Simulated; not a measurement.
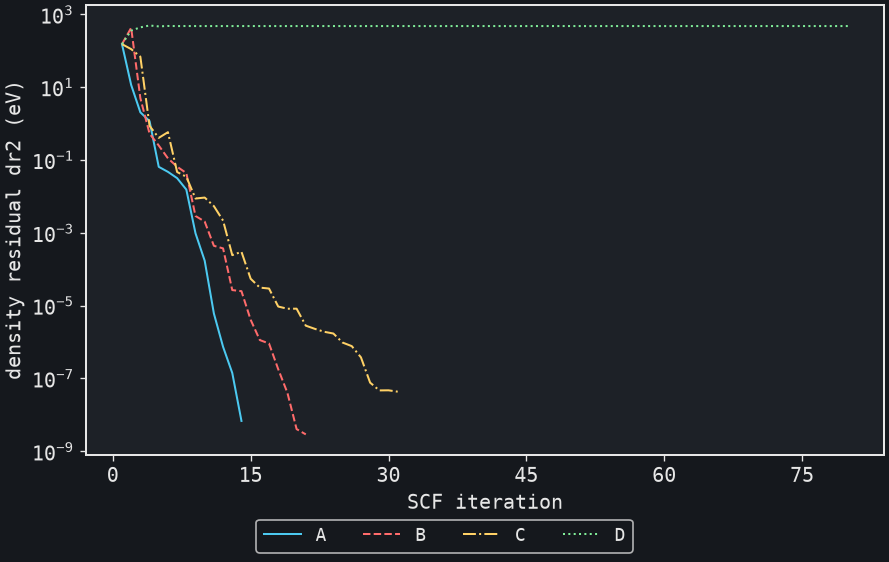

Several SCF runs on one cell, each with SCF settings of its own.
- system: FeCl2 (P-3m1, 3 atoms in the cell)
- method: unnamed code, DFT, LDA, PAW, plane waves, scalar-relativistic; cutoff 420 eV, 6×6×4 k-mesh, Fermi–Dirac smearing of 0.03 eV, collinear spins

A: default SCF settings
B: Anderson, beta 0.8, backtracking line search
C: Anderson, beta 0.02, history 8, no preconditioner
D: linear mixing, beta 0.7, Kerker

> Which runs converged, and in how many iterations?

Run A converged in 14 iterations. Run B converged in 21 iterations. Run C converged in 31 iterations. Run D stopped unconverged after 80 (a two-step oscillation of the energy, not drawn).

> Which setting needs the fewest iterations here?

Run A (default SCF settings), with 14 against 21 for the next.

The converged runs agree in energy within 1 meV per atom.

Timing: 4 timed runs behind this (inputs of 3 atoms; 1 unconverged or failed) lasted 3.8 to 23 s of wall time each, on 2 threads of Intel Xeon Platinum 8559C (Emerald Rapids). The hosts were shared, and the program was a development build.
